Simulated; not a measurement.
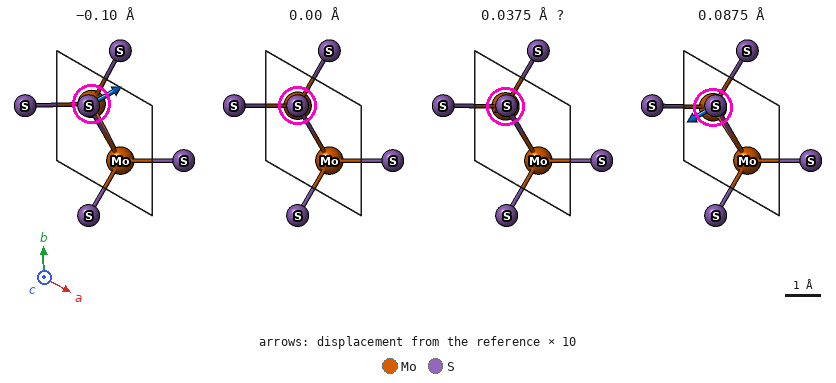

A scan of solid MoS2 (P6_3/mmc): a Mo atom (one in each cell of 6 atoms) is moved towards the nearest copy of atom 1 (Mo) at 3.141 Å, all else fixed. The picture is a ball-and-stick view of the cell of the calculation, seen along the c axis. The ringed atoms are those of the scanned coordinate. Blue arrows: displacements from the reference.

The calculation used an electronic-structure code, DFT PBEsol, scalar-relativistic, plane waves, PAW. Settings: plane-wave cutoff 420 eV; k-point mesh 12 × 12 × 2; occupations gaussian; smearing width 0.05 eV; no spin polarisation. Energies (free energies at the smearing named) are counted from the relaxed crystal.

| displacement (Å) | ΔE (meV/cell) |
| --- | --- |
| −0.1000 | 104.3 |
| −0.0500 | 26.1 |
| 0.0000 | 0.0 |
| 0.0125 | 1.6 |
| 0.0250 | 6.5 |
| 0.0375 | ? |
| 0.0625 | 40.8 |
| 0.0750 | 58.8 |
| 0.0875 | 79.9 |

> Estimate the missing energy from the other rows, and compare with the calculation.

A straight line between the two neighbours gives 17.9 meV/cell. A cubic through the four nearest rows (0.0125, 0.0250, 0.0625, 0.0750) gives, with Lagrange weights, (−0.3000)(1.6) + (1.0000)(6.5) + (0.5000)(40.8) + (−0.2000)(58.8) = 14.7 meV/cell. The calculation gives 14.7 meV/cell, so the cubic is right to the digits shown and the straight line 3.2 meV/cell too high, as the curve bends upwards here.

The whole profile:

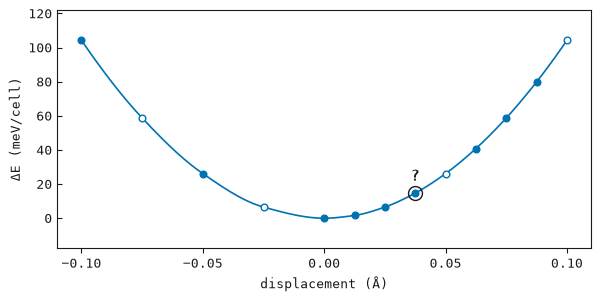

Cost: 9 of the runs behind this (PBEsol single point; inputs of 6 atoms) needed 4.8 to 32 s of wall time each (median 28 s), on one thread of Intel Xeon Platinum 8488C (Sapphire Rapids). Launch command: `dft run input.yaml --threads 1 --pin off --max-ram 2560MiB --backend cpu --events-out ev --progress --plain --runs-dir out`. The hosts were shared, and the program was a development build.
